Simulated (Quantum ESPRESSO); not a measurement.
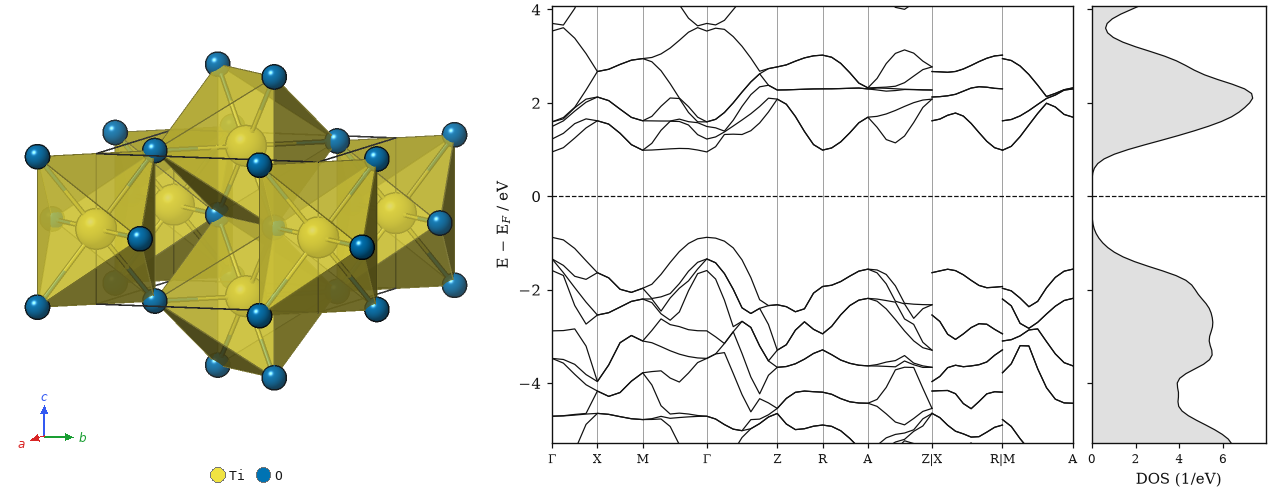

Band structure and density of states, beside the structure. Energies are counted from the Fermi level. The DOS curve is built from the levels of the k mesh with Gaussians 0.55 eV wide, which also blur the band edges; ripples of that width can come from the mesh.

The material is rutile TiO₂, space group P4_2/mnm, 6 atoms in the cell; a = 4.600 Å, c = 2.959 Å (tetragonal axes).

Level of theory: PBEsol, GBRV 1.5 PBEsol, no spin polarisation, no spin-orbit coupling, 6×6×9 k mesh, 612 eV cutoff, Fermi-Dirac smearing of 0.05 eV; code Quantum ESPRESSO 7.5.

> Is there a gap? Give its size, its kind and where the band edges lie.

The material is gapped. The gap along this path is 1.83 eV and direct: both edges lie at Γ. At M the lowest conduction band lies only 0.04 eV higher.

> What are the direct gaps at Γ, A and X?

The direct gaps are 1.83 eV at Γ, 3.25 eV at A and 3.25 eV at X.

> How many bands meet at the valence-band top?

The top valence level at Γ is a single band, not degenerate (spin aside).

LDA, GGA and most meta-GGA functionals understate gaps. The cell is a database's computed one.

Time and hardware: the PBEsol band structure behind this (6 atoms in its input) needed 48 s of wall time on 2 MPI ranks of Arm Neoverse V2. The host was shared with other jobs.
